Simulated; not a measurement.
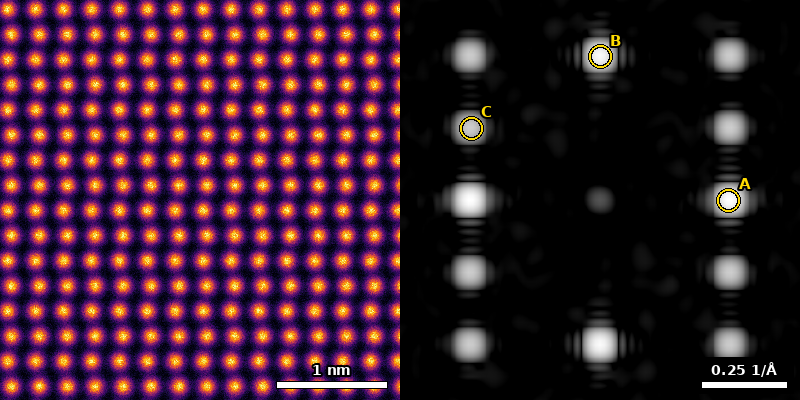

Z-contrast image of a crystal. The image is simulated as a sum over atoms of Z^1.7, blurred by a 1.30 Å probe (no channelling). The probe carries 15 % of its weight in a tail 2.5 times as wide. Shot noise was added.

The right panel is the modulus of the image's Fourier transform on a logarithmic scale.

### Which lattice spacings do the marked spots stand for, and what angle do A and B enclose?

A: 2.6 Å, B: 2.3 Å, C: 2.3 Å; A and B enclose about 90°.

The crystal is Se (Cmcm, No. 63) along [110]; the spots are (1 -1 0), (0 0 -2) and (-1 1 -1). Structure: the end point of a relaxation with the program, DFT PBEsol, scalar-relativistic, plane waves, PAW.

The PBEsol cell relaxation behind this (2 atoms in its input) needed 59 s (wall time) on one thread (processor not recorded). The program was a development build.
